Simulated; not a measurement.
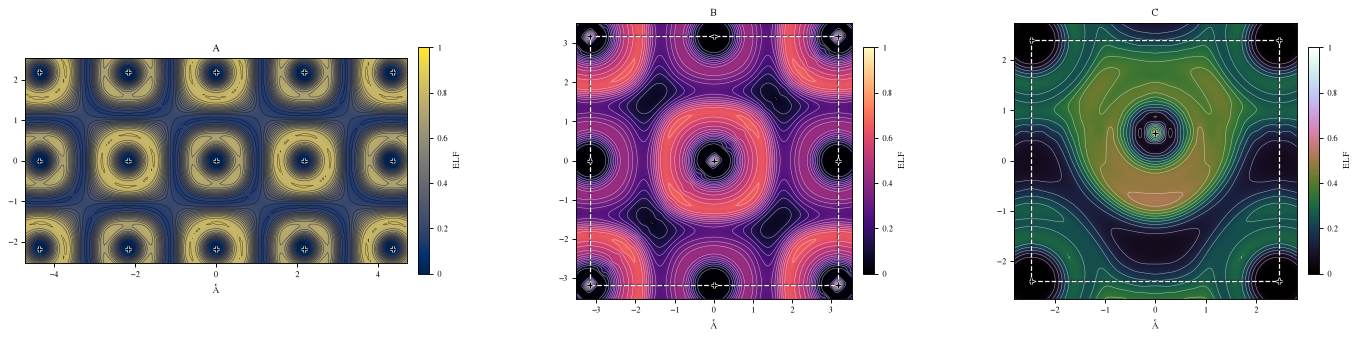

The electron localisation function of 3 systems, each on a plane through atoms (crosses mark nuclei in the plane).

These are results of DFT, PBE, PAW with the program's default frozen-core files, scalar-relativistic, not measurements.

System 1: TePb, the (010) plane of the conventional cell. Space group Fm-3m; computed pressure about 5 GPa in this cell.

```cif
data_structure
_symmetry_space_group_name_H-M 'P 1'
_symmetry_Int_Tables_number 1
_cell_length_a 6.3446
_cell_length_b 6.3446
_cell_length_c 6.3446
_cell_angle_alpha 90.000
_cell_angle_beta 90.000
_cell_angle_gamma 90.000
_cell_volume 255.39
loop_
_atom_site_label
_atom_site_type_symbol
_atom_site_fract_x
_atom_site_fract_y
_atom_site_fract_z
_atom_site_occupancy
Te1 Te 0.50000 0.00000 0.00000 1
Te2 Te 0.00000 0.50000 0.00000 1
Te3 Te 0.00000 0.00000 0.50000 1
Te4 Te 0.50000 0.50000 0.50000 1
Pb1 Pb 0.00000 0.00000 0.00000 1
Pb2 Pb 0.50000 0.50000 0.00000 1
Pb3 Pb 0.50000 0.00000 0.50000 1
Pb4 Pb 0.00000 0.50000 0.50000 1
```

System 2: TaN, the (001) plane of the conventional cell. Space group Fm-3m; computed pressure about 14 GPa in this cell.

System 3: InBi, the (100) plane of the conventional cell. Space group P4/nmm; not relaxed (largest force 0.4 eV/Å); computed pressure about 4 GPa in this cell.

```
CELL_PARAMETERS angstrom
4.92177 0.00000 0.00000
0.00000 4.92177 0.00000
0.00000 0.00000 4.78121
ATOMIC_POSITIONS crystal
In 0.00000 0.00000 0.00000
In 0.50000 0.50000 0.00000
Bi 0.00000 0.50000 0.38550
Bi 0.50000 0.00000 0.61450
```

Match each panel to its system.

Answer. Panel A is system 2, TaN: the plane holds Ta and N. Ta–N (2.18 Å): the ELF peaks at about 0.80 in the valence shell of N, 0.7 Å from its nucleus, and is about 0.15 at the midpoint (no shared electron pair shows on this line). Panel B is system 1, TePb: the plane holds Te and Pb. Te–Pb (3.17 Å): the ELF peaks at about 0.65 in the valence shell of Te, 1.3 Å from its nucleus, and drops to about 0.30 between the two atoms. Panel C is system 3, InBi: the plane holds In and Bi. In–Bi (3.07 Å): the ELF is about 0.45 at the midpoint: no shared electron pair shows on this line.

Run times: 3 timed runs behind this (inputs of 2 to 4 atoms) took 7.4 to 35 s of wall time each, on one thread of AMD EPYC (Zen 3) or Intel Xeon Platinum 8259CL (Skylake/Cascade Lake). Launch command of the longest: `dft run input.yaml --threads 1 --pin off --max-ram 4096MiB --backend cpu --events-out ev --progress --plain --runs-dir out`. The hosts were shared, so the times are rough. The program was a development build.
